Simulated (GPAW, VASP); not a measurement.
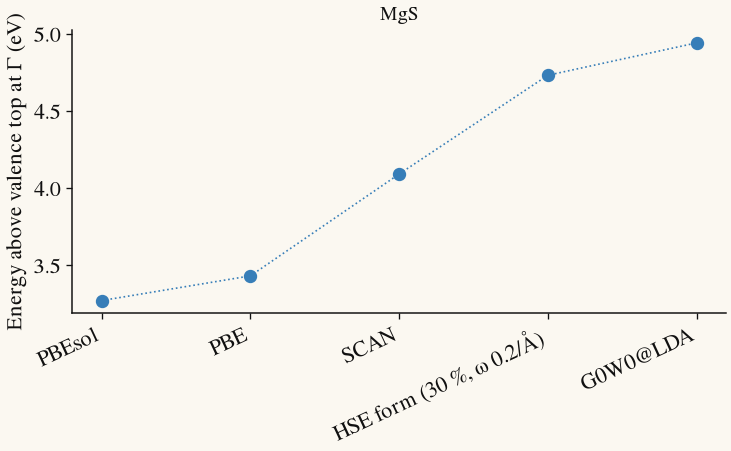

Lowest conduction level at Γ, counted from the valence-band top at Γ, by several methods on one cell of wurtzite MgS, space group P6_3mc (No. 186), 4 atoms in the cell; a = 4.035 Å, c = 6.432 Å (hexagonal axes). All runs are without spin-orbit coupling and carry no moments.

| method | program | Γ (eV) |
| --- | --- | --- |
| PBEsol | VASP | 3.27 |
| PBE | VASP | 3.43 |
| SCAN | VASP | 4.09 |
| HSE form (30 %, ω 0.2/Å) | VASP | 4.73 |
| G0W0@LDA | GPAW | 4.94 |

What does G0W0@PBE give? It was run as: PBE, VASP PAW PBE potentials, release 64 (S_GW, Mg_GW), 4×4×2 k mesh, 450 eV cutoff, Gaussian smearing of 0.01 eV (VASP), G0W0 with cutoff of the response function 120 eV, frequency points 48, empty bands 401 and GW iterations 1.

Answer. It starts from PBE, whose row gives 3.43 eV at Γ. G0W0@PBE gives 5.06 eV at Γ, which is +1.63 eV from PBE at Γ.

How do the methods rank at Γ?

Answer. From low to high: PBEsol 3.27, PBE 3.43, SCAN 4.09, HSE form (30 %, ω 0.2/Å) 4.73, G0W0@LDA 4.94, G0W0@PBE 5.06 eV. Too close to rank are G0W0@LDA against G0W0@PBE (different programs, potentials, cutoffs and GW settings).

Settings. PBEsol: VASP PAW PBE potentials, release 64 (S, Mg), 8×8×4 k mesh, 520 eV cutoff, Fermi-Dirac smearing of 0.05 eV (VASP). PBE: VASP PAW PBE potentials, release 64 (S_GW, Mg_GW), 8×8×4 k mesh, 550 eV cutoff, Gaussian smearing of 0.1 eV (VASP 6.6.1). SCAN: SCAN with MBD-FI dispersion, VASP PAW PBE potentials, release 54 (S, Mg), 8×8×4 k mesh, 500 eV cutoff, Gaussian smearing of 0.05 eV (VASP 6.6.1). HSE form (30 %, ω 0.2/Å): VASP PAW PBE potentials, release 64 (S, Mg), 4×4×2 k mesh, 520 eV cutoff, Fermi-Dirac smearing of 0.05 eV (VASP). G0W0@LDA: LDA, the program's PAW data sets (release 1.2.1) made for this functional, 4×4×2 k mesh, 600 eV cutoff, Fermi-Dirac smearing of 0.001 eV (GPAW 26.7.0), G0W0 with response cutoff 100 eV, frequency model plasmon pole and response bands 205, extrapolated in the response cutoff.

These are six of the 18 methods that were run on this cell. Runs that lie over 0.07 eV from the median of the programs for their method weren't drawn. The runs come from different programs and meshes, which adds differences of its own. The usual form of MgS is rocksalt. PBEsol, SCAN and HSE form (30 %, ω 0.2/Å): the PAW data sets were made with another functional. LDA, GGA and most meta-GGA functionals understate gaps. G0W0@LDA and G0W0@PBE: the k mesh is coarse, so the values aren't converged. HSE form (30 %, ω 0.2/Å): the k mesh is coarse, so the values aren't converged, least of all with exact exchange. G0W0@LDA: the quasiparticle gap is taken among the few k points that were corrected. G0W0@LDA: the long-wavelength limit can be off by a per cent or two. G0W0@PBE: bands, screening cutoff and mesh are small and nothing is extrapolated, so the quasiparticle values aren't converged. The GW runs differ in bands or cutoffs. The GW values that aren't extrapolated fall short of the basis limit.

Wall times: GPAW, 6.7 min on one thread. Between them, the runs used one thread of various Arm Neoverse and Intel Xeon processors. The hosts were shared with other jobs.
